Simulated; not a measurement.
## Electronic structure of HfS2 (slab) in real space

The calculation's input:

```
crystal:
  lattice:
    - [3.5928267602, 0.0, 0.0]
    - [-1.7964133801, 6.7108093913, 0.0]
    - [0.0, 0.0, 23.7643952943]
  atoms:
    - { symbol: S, position: [0.0240182425, 0.048036485, 0.3155981841] }
    - { symbol: Hf, position: [0.3925134771, 0.7850269542, 0.3259902095] }
    - { symbol: S, position: [0.7610087117, 0.5220174234, 0.336382235] }
    - { symbol: S, position: [0.4165317196, 0.8330634392, 0.431604711] }
    - { symbol: Hf, position: [0.7850269542, 0.5700539084, 0.4419967365] }
    - { symbol: S, position: [0.1535221888, 0.3070443776, 0.452388762] }
    - { symbol: S, position: [0.8090451967, 0.6180903934, 0.547611238] }
    - { symbol: Hf, position: [0.1775404313, 0.3550808626, 0.5580032635] }
    - { symbol: S, position: [0.5460356659, 0.0920713318, 0.568395289] }
    - { symbol: S, position: [0.2015586738, 0.4031173475, 0.663617765] }
    - { symbol: Hf, position: [0.5700539084, 0.1401078168, 0.6740097905] }
    - { symbol: S, position: [0.938549143, 0.877098286, 0.6844018159] }
basis:
  ecutwfc: 420
kpoints:
  mp_grid: { grid: [8, 4, 1] }
hamiltonian:
  xc: pbesol
scf:
  occupations: { method: gaussian, width: 0.05 }
output:
  forces: true
  eigenvalues: true
  write_density: true
  write_potential: true
  elf: true
  volumetric_format: npy
relax:
  adjacent_minimum: "off"
  f_tol: 0.02
  max_steps: 60
efield:
  axis: 3
  dipole_correction: true
  ramp_width: 0.04
```

Command:

```sh
dft run input.yaml --threads 1 --pin off --max-ram 3072MiB --backend cpu --events-out ev --progress --plain --runs-dir out
```

The fields are those of the relaxed geometry.

These are results of an electronic-structure code, DFT PBEsol, scalar-relativistic, plane waves, PAW, not measurements.

Core electrons are frozen (PAW), and the valence fields are smoothed inside the atomic spheres.

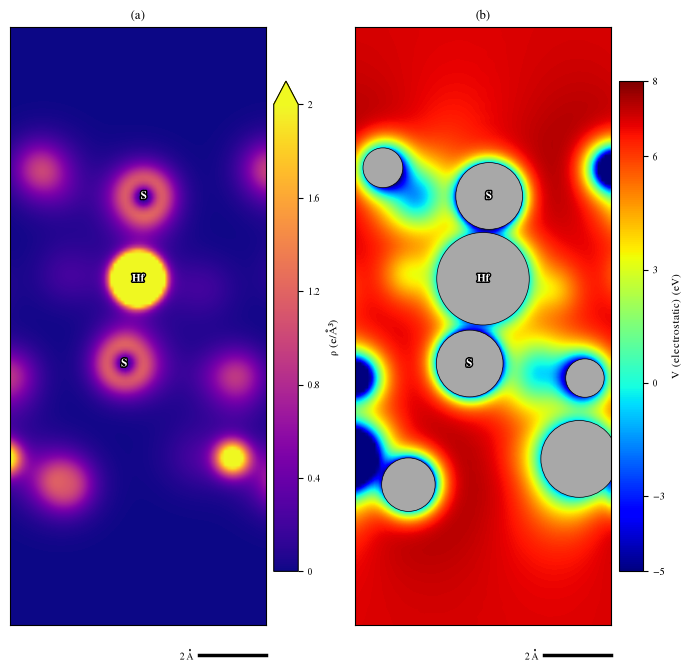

Figure 1. (a) valence electron density; (b) electrostatic potential energy of an electron on the (100) plane of the calculation cell, a cut from vacuum to vacuum. Grey discs cover the atomic cores in the potential map.

Question: What does the map show?

Answer: Atoms in the plane: S and Hf.
Atoms just off the plane (S, 0.6 Å away and Hf, 0.8 Å away) can leave unmarked features too.
Hf–S (2.48 Å): the density is about 0.52 e/Å³ at the midpoint.
Hf–S (2.57 Å): ρ at the midpoint is about 0.44 e/Å³.
The density dies away to nearly zero in the vacuum.

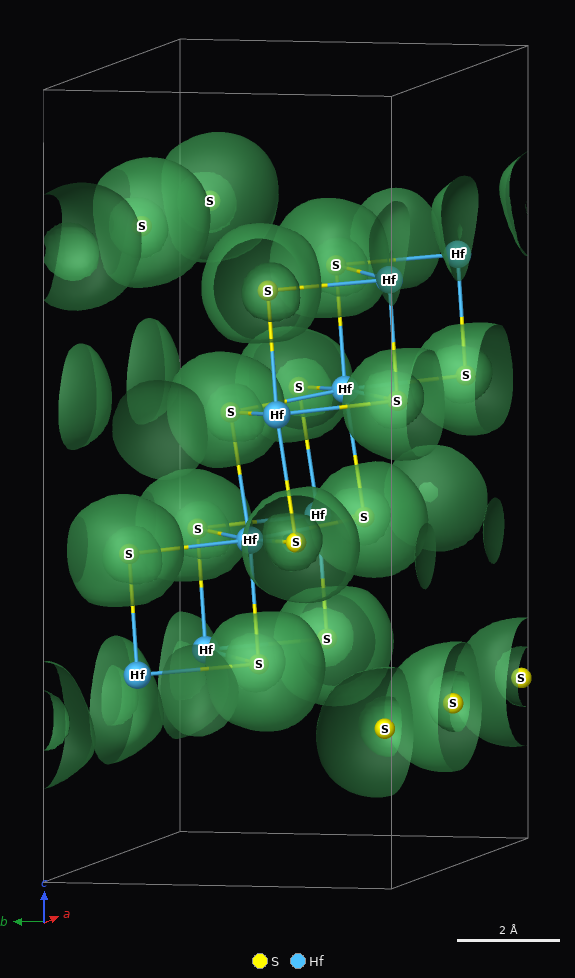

Figure 2. Isosurface of the electron localisation function at 0.75 (green), seen at an oblique angle. Only the valence region is drawn (cores and ρ < 0.01 e/Å³ removed). Sticks mark near contacts.

Question: What do the ELF domains correspond to?

Answer: The ELF exceeds this value in eight regions wrapped around S (the valence shell of each), counted in one cell of 12 atoms. Counts are for one cell; the picture repeats the cell along the surface. Profiles from the grid: Hf–S (2.42 Å): the ELF peaks at about 0.85 in the valence shell of S, 0.8 Å from its nucleus, and is about 0.40 at the midpoint. Hf–S (2.48 Å): the ELF peaks at about 0.85 in the valence shell of S, 0.8 Å from its nucleus, and is about 0.40 at the midpoint.

Question: Metal or insulator at this level of theory?

Answer: It is gapped, with a Kohn–Sham gap of 1.1 eV at the computed k-points, an upper bound to the gap of this method.

Time and hardware: the PBEsol relaxation behind this (12 atoms in its input) took 18 min (wall time) on one thread (processor not recorded). The program was a development build.
